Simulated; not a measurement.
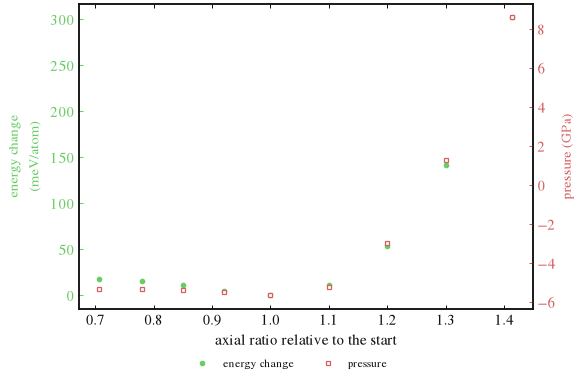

The figure shows the energy change and pressure against relative axial ratio for Au, space group Fm-3m (No. 225).

Structure:
```yaml
crystal:
  lattice:
    - [0.00000, 2.04550, 2.04550]
    - [2.04550, 0.00000, 2.04550]
    - [2.04550, 2.04550, 0.00000]
  atoms:
    - { symbol: Au, position: [0.00000, 0.00000, 0.00000] }
```

Calculation: deformation of a crystal at fixed volume, lengths along the axis scaled against those across it, fractional coordinates fixed, by plane-wave density functional theory with PAW datasets, free energies less that of the undisturbed cell, pressure positive in compression; scalar-relativistic. Level: LDA, no spin polarisation.

wave cutoff 420 eV; k mesh 22×22×22; occupations Gaussian; smearing width 0.15 eV; k shift (0, 0, 0) (mesh steps); start as given; path tetragonal; axis direction (0, 0, 1) (Cartesian unit vector).

Q: At which relative axial ratio is the energy change least?

A: The lowest computed point is at relative axial ratio 1.000 (0 meV/atom).

Q: How does the pressure vary with relative axial ratio?

A: It goes from −5.3 GPa at relative axial ratio 0.707 to 8.6 GPa at 1.414, not monotonically, with a low of −5.6 GPa at 1.000, and changes sign near 1.27.

Limits of the calculation: reference crystal is not relaxed.

The computed values:

```
axial ratio relative to the start  energy change (meV/atom)  pressure (GPa)
                            0.707                        18            -5.3
                            0.780                        16            -5.3
                            0.850                        11            -5.4
                            0.920                         5            -5.5
                            1.000                         0            -5.6
                            1.100                        11            -5.2
                            1.200                        54            -3.0
                            1.300                       141             1.3
                            1.414                       302             8.6
```

Time and hardware: 9 of the runs behind this (LDA single point) took 2 to 8.6 s of wall time each (median 5.5 s), on one thread (processor not recorded). The program was a development build.
